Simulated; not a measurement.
## CuO: a changed input and its effect

System: CuO (4 atoms in the cell).
Method of run A: DFT PBEsol, scalar-relativistic, plane waves, PAW, no spin polarisation.

The structure derives from an entry of the Crystallography Open Database. Text and figures count atoms from 1; the logs count them from 0 in places.

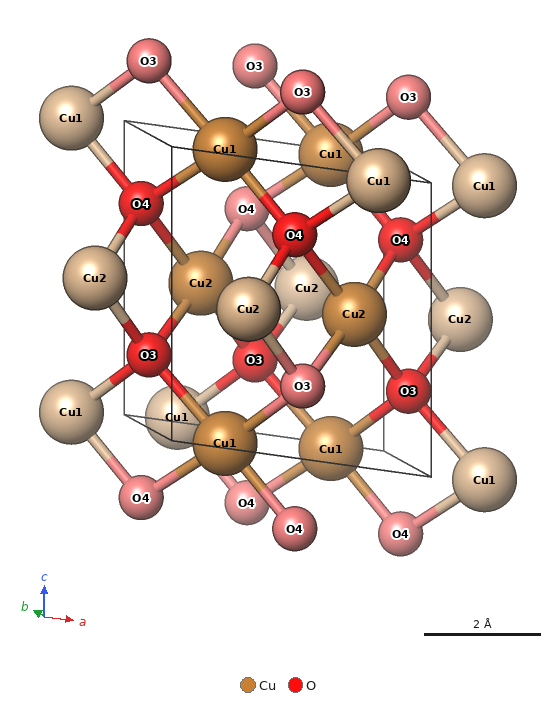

Fig. 1: The structure (ball-and-stick view of the cell 2 times as large as that of the calculation, set on its symmetry axes, seen slightly off an axis; neighbours outside the cell are drawn fainter; atoms are numbered from 1 in the order of the input). An atom can appear more than once, as a periodic image. Near neighbours in the periodic cell (some may lie outside the picture): Cu has 4 O at 1.91 to 2.02 Å; O has 4 Cu at 1.91 to 2.02 Å.

The input, run A:
```yaml
crystal:
  lattice:
    - [2.34465, -1.7134, 0.0]
    - [2.34465, 1.7134, 0.0]
    - [-0.86055, 0.0, 5.05944]
  atoms:
    - { symbol: Cu, position: [0.0032, 0.4968, 0.0] }
    - { symbol: Cu, position: [0.4968, 0.0032, 0.5] }
    - { symbol: O, position: [0.5714, 0.4056, 0.2537] }
    - { symbol: O, position: [0.4056, 0.5714, 0.7537] }
basis:
  ecutwfc: 600
kpoints:
  mp_grid: { grid: [16, 16, 8] }
hamiltonian:
  xc: pbesol
scf:
  occupations: { method: gaussian, width: 0.1 }
output:
  forces: true
  stress: true
  eigenvalues: true
```

Launched with:
```bash
dft run input.yaml --threads 1 --pin off --max-ram 2560MiB --backend cpu --events-out ev --progress --plain --runs-dir out
```

Hardware: 1 thread of Intel Xeon @ 2.70GHz, 189 GiB of memory available, shared host.

Output, shortened to warnings, some set-up lines, iterations and results (run A):
```
Basis set: ecut = 600 eV, 1353 PW (Γ), exchange–correlation on 48×48×90 points (8 copies of the dense FFT grid, shifted against one another)
Symmetry: 2 space group operations
k-points: 554 of 2048 (time reversal used)
Initial density: superposition of atomic densities (neutral atoms: chi_scale 0, normalization atom), corrected by the library's trained network
[...]
SCF iter   1: F=—  HF=-14296.415114 eV  |F-HF|=—  |Δ(HF+E_count)|=         —  Δρ=1.87e-2  dr2=9.29e-2  ethr=1.77e-3  ⟨swp⟩=5.1  Hψ=57015  notcnv=0
SCF iter   2: F=—  HF=-14296.389279 eV  |F-HF|=—  |Δ(HF+E_count)|=   2.58e-2  Δρ=7.58e-3  dr2=2.03e-2  ethr=1.86e-4  ⟨swp⟩=2.2  Hψ=30731  notcnv=0  defer=204
SCF iter   3: F=—  HF=-14296.384975 eV  |F-HF|=—  |Δ(HF+E_count)|=   4.30e-3  Δρ=2.70e-3  dr2=2.65e-3  ethr=4.06e-5  ⟨swp⟩=2.4  Hψ=25697  notcnv=0  defer=204
SCF iter   4: F=—  HF=-14296.384365 eV  |F-HF|=—  |Δ(HF+E_count)|=   6.10e-4  Δρ=9.04e-4  dr2=2.33e-4  ethr=5.29e-6  ⟨swp⟩=2.8  Hψ=28056  notcnv=0  defer=204
SCF iter   5: F=—  HF=-14296.384367 eV  |F-HF|=—  |Δ(HF+E_count)|=   1.94e-6  Δρ=1.85e-4  dr2=1.46e-5  ethr=4.66e-7  ⟨swp⟩=2.4  Hψ=25824  notcnv=0  defer=204
SCF iter   6: F=—  HF=-14296.384370 eV  |F-HF|=—  |Δ(HF+E_count)|=   3.56e-6  Δρ=4.63e-5  dr2=6.63e-7  ethr=2.91e-8  ⟨swp⟩=2.0  Hψ=23734  notcnv=0  defer=204
SCF iter   7: F=—  HF=-14296.384370 eV  |F-HF|=—  |Δ(HF+E_count)|=   1.41e-7  Δρ=2.42e-5  dr2=2.39e-7  ethr=2.00e-10  ⟨swp⟩=6.0  Hψ=66991  notcnv=0
SCF iter   8: F=-14296.384370 eV  HF=-14296.384370 eV  |F-HF|=1.84e-8  |Δ(HF+E_count)|=   1.56e-8  Δρ=5.64e-6  dr2=9.61e-9  ethr=2.00e-10  ⟨swp⟩=4.8  Hψ=63758  notcnv=0
SCF 1 converged in 8 iterations: F = -14296.384370 eV  dr2 = 9.61e-9
SCF converged after 8 iterations
Free energy (F): -14296.384370 eV
Harris-Foulkes:  -14296.384370 eV  (|F-HF|=1.84e-8)
Internal energy: -14296.373091 eV  (E = F + TS)
E sigma→0 (E₀):  -14296.378730 eV
Entropy (-TS):   -0.011280 eV (-2.820 meV/atom)
Fermi energy:    12.024693 eV
--- Per-component energies (eV) ---
  E_band       = -861.520694
  E_kinetic    = 940.835332
  E_local      = -9672.244419  (includes V_loc(G=0)·N_el)
  E_nonlocal   = 884.776374
  E_hartree    = 4183.277837
  E_xc         = -320.341616
  E_vxc        = -413.311510  (∫ρ·V_xc dr)
  E_paw        = -3556.325251  (= ΣΔE_a)
  E_vpaw       = -968.141563  (= ΣTr[D̂ρ^β])
  E_aug_tail   = 0.001450  (compensation charges beyond the density's cutoff)
  E_ewald      = -6756.835779
  E_core_change = 0.482980  (= ΣΔE_core)
  E_smearing   = -0.011280  (= −TS)
  E_closure    = 0.000000  (closes the sum)
  Σ components = -14296.384370   (vs F -14296.384370, Δ=0.00e0)
--- Forces (eV/Å), atoms counted from 1 ---
  atom   1  Cu    -0.59687968     0.32128616     0.22757190
  atom   2  Cu    -0.59687968    -0.32128616     0.22757190
  atom   3  O      0.59688108     0.40811076    -0.22757269
  atom   4  O      0.59688108    -0.40811076    -0.22757269
  max |Σ_I F_I| component: 2.81e-6 eV/Å
--- Stress (GPa, compression-positive) ---
       -3.216236      -0.000000      -1.039506
       -0.000000      -0.435978       0.000000
       -1.039520       0.000000      -4.439602
  P = ⅓ Tr σ = -2.6973 GPa (-26.973 kbar)
```

For run B the input was changed thus:
```diff
-    - [2.34465, -1.7134, 0.0]
-    - [2.34465, 1.7134, 0.0]
-    - [-0.86055, 0.0, 5.05944]
+    - [2.3404404522, -1.7107783127, -0.0229301573]
+    - [2.3197430003, 1.6824555157, -0.0101368612]
+    - [-0.8908838133, 0.0240860588, 5.0786274137]
-    - { symbol: Cu, position: [0.0032, 0.4968, 0.0] }
-    - { symbol: Cu, position: [0.4968, 0.0032, 0.5] }
-    - { symbol: O, position: [0.5714, 0.4056, 0.2537] }
-    - { symbol: O, position: [0.4056, 0.5714, 0.7537] }
+    - { symbol: Cu, position: [-0.0082652229, 0.4939545091, -0.0055067082] }
+    - { symbol: Cu, position: [0.4909130835, -0.0195801087, 0.4987901057] }
+    - { symbol: O, position: [0.5733962104, 0.3983939412, 0.2576963426] }
+    - { symbol: O, position: [0.3918683292, 0.5610426818, 0.7397132466] }
-  mp_grid: { grid: [16, 16, 8] }
+  mp_grid: { grid: [10, 10, 6] }
```

What does this change do to the results?

With the same functional and potentials, run B lies 2.0 meV per atom higher (other lines of the input change too). The pressure goes from −2.70 to −1.38 GPa. The volume per atom goes from 10.16 to 10.03 Å³. The SCF takes 9 iterations against 8. The irreducible k-points go from 554 to 304. The plane waves at Γ go from 1353 to 1341. On the same kind of shared host run B took about 0.51 times as long.

Output, shortened to warnings, some set-up lines, iterations and results (run B):
```
Basis set: ecut = 600 eV, 1341 PW (Γ), exchange–correlation on 48×48×90 points (8 copies of the dense FFT grid, shifted against one another)
Symmetry: 1 space group operations
k-points: 304 of 600 (time reversal used)
Initial density: superposition of atomic densities (neutral atoms: chi_scale 0, normalization atom), corrected by the library's trained network
[...]
SCF iter   1: F=—  HF=-14296.407849 eV  |F-HF|=—  |Δ(HF+E_count)|=         —  Δρ=1.97e-2  dr2=1.07e-1  ethr=1.77e-3  ⟨swp⟩=5.1  Hψ=31194  notcnv=0
SCF iter   2: F=—  HF=-14296.381483 eV  |F-HF|=—  |Δ(HF+E_count)|=   2.64e-2  Δρ=7.57e-3  dr2=1.97e-2  ethr=2.14e-4  ⟨swp⟩=2.2  Hψ=16554  notcnv=0  defer=124
SCF iter   3: F=—  HF=-14296.377285 eV  |F-HF|=—  |Δ(HF+E_count)|=   4.20e-3  Δρ=3.26e-3  dr2=4.49e-3  ethr=3.93e-5  ⟨swp⟩=2.5  Hψ=14094  notcnv=0  defer=124
SCF iter   4: F=—  HF=-14296.376553 eV  |F-HF|=—  |Δ(HF+E_count)|=   7.32e-4  Δρ=1.06e-3  dr2=3.21e-4  ethr=8.99e-6  ⟨swp⟩=2.2  Hψ=11933  notcnv=0  defer=124
SCF iter   5: F=—  HF=-14296.376542 eV  |F-HF|=—  |Δ(HF+E_count)|=   1.16e-5  Δρ=8.47e-4  dr2=3.17e-4  ethr=6.43e-7  ⟨swp⟩=2.1  Hψ=12168  notcnv=0  defer=124
SCF iter   6: F=—  HF=-14296.376524 eV  |F-HF|=—  |Δ(HF+E_count)|=   1.82e-5  Δρ=1.42e-4  dr2=1.58e-5  ethr=6.34e-7  ⟨swp⟩=1.0  Hψ=8995  notcnv=0  defer=124
SCF iter   7: F=—  HF=-14296.376537 eV  |F-HF|=—  |Δ(HF+E_count)|=   1.38e-5  Δρ=1.17e-4  dr2=7.76e-6  ethr=3.17e-8  ⟨swp⟩=2.7  Hψ=13704  notcnv=0  defer=124
SCF iter   8: F=—  HF=-14296.376537 eV  |F-HF|=—  |Δ(HF+E_count)|=   4.43e-7  Δρ=6.01e-5  dr2=2.00e-6  ethr=1.55e-8  ⟨swp⟩=1.0  Hψ=8996  notcnv=0  defer=124
SCF iter   9: F=-14296.376537 eV  HF=-14296.376537 eV  |F-HF|=5.27e-8  |Δ(HF+E_count)|=   1.78e-7  Δρ=9.24e-6  dr2=7.80e-8  ethr=2.00e-10  ⟨swp⟩=4.5  Hψ=36204  notcnv=0
SCF 1 converged in 9 iterations: F = -14296.376537 eV  dr2 = 7.80e-8
SCF converged after 9 iterations
Free energy (F): -14296.376537 eV
Harris-Foulkes:  -14296.376537 eV  (|F-HF|=5.27e-8)
Internal energy: -14296.365237 eV  (E = F + TS)
E sigma→0 (E₀):  -14296.370887 eV
Entropy (-TS):   -0.011300 eV (-2.825 meV/atom)
Fermi energy:    12.269599 eV
--- Per-component energies (eV) ---
  E_band       = -850.578578
  E_kinetic    = 941.390977
  E_local      = -9611.708770  (includes V_loc(G=0)·N_el)
  E_nonlocal   = 884.909645
  E_hartree    = 4158.343842
  E_xc         = -320.570714
  E_vxc        = -413.621043  (∫ρ·V_xc dr)
  E_paw        = -3556.396534  (= ΣΔE_a)
  E_vpaw       = -968.235673  (= ΣTr[D̂ρ^β])
  E_aug_tail   = 0.001469  (compensation charges beyond the density's cutoff)
  E_ewald      = -6792.818133
  E_core_change = 0.482980  (= ΣΔE_core)
  E_smearing   = -0.011300  (= −TS)
  E_closure    = 0.000000  (closes the sum)
  Σ components = -14296.376537   (vs F -14296.376537, Δ=0.00e0)
--- Forces (eV/Å), atoms counted from 1 ---
  atom   1  Cu    -0.41661803     0.11730988     0.33086671
  atom   2  Cu    -0.13948607    -0.01699463    -0.04746167
  atom   3  O      0.21877599     0.27352752    -0.66636709
  atom   4  O      0.33733031    -0.37384589     0.38296582
  max |Σ_I F_I| component: 3.77e-6 eV/Å
--- Stress (GPa, compression-positive) ---
       -1.359959       1.572717      -0.114952
        1.572715       1.099015       1.990845
       -0.114964       1.990850      -3.869598
  P = ⅓ Tr σ = -1.3768 GPa (-13.768 kbar)
```

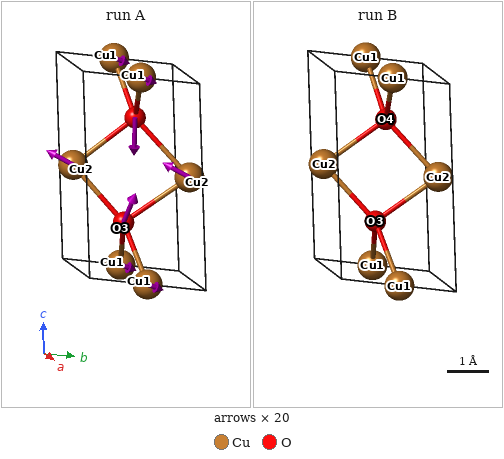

Fig. 2: The two input geometries at one scale (ball-and-stick view of the cell of the calculation, seen slightly off an axis). The pink arrows on the first give the shifts of the atoms relative to the cell, with their mean removed, magnified 20 times. O4 moves most relative to the cell: 0.051 Å. By element the largest moves are O 0.051 Å, Cu 0.038 Å. (The mean shift of all atoms is removed.) The volume changes by −1.3 %, with a 2.904 → 2.899 Å (−0.2 %), b 2.904 → 2.866 Å (−1.3 %), c 5.132 → 5.156 Å (+0.5 %), α 97.8° → 98.1°, β 97.8° → 98.6°, γ 72.3° → 72.1°. Among the contacts that change: Cu2–O3 1.977 → 1.909 Å, Cu2–O4 2.019 → 1.952 Å, Cu1–O3 1.932 → 1.973 Å, Cu1–O4 1.907 → 1.943 Å.

The two runs side by side:

| quantity | run A | run B |
| --- | --- | --- |
| outcome | converged | converged |
| free energy per atom (eV) | −3574.0961 | −3574.0941 |
| energy per atom, smearing taken to zero (eV) | −3574.0947 | −3574.0927 |
| gap on the mesh (eV) | 0.00 | 0.00 |
| pressure (GPa) | −2.70 | −1.38 |
| volume per atom (Å³) | 10.16 | 10.03 |
| largest force (eV/Å) | 0.758 | 0.753 |
| SCF iterations | 8 | 9 |
| irreducible k-points | 554 | 304 |
| plane waves at Γ | 1353 | 1341 |
| wall time (shared host) | 94 s | 47 s |

For both runs: The run has no spin polarisation, so a magnetic state may lie lower.
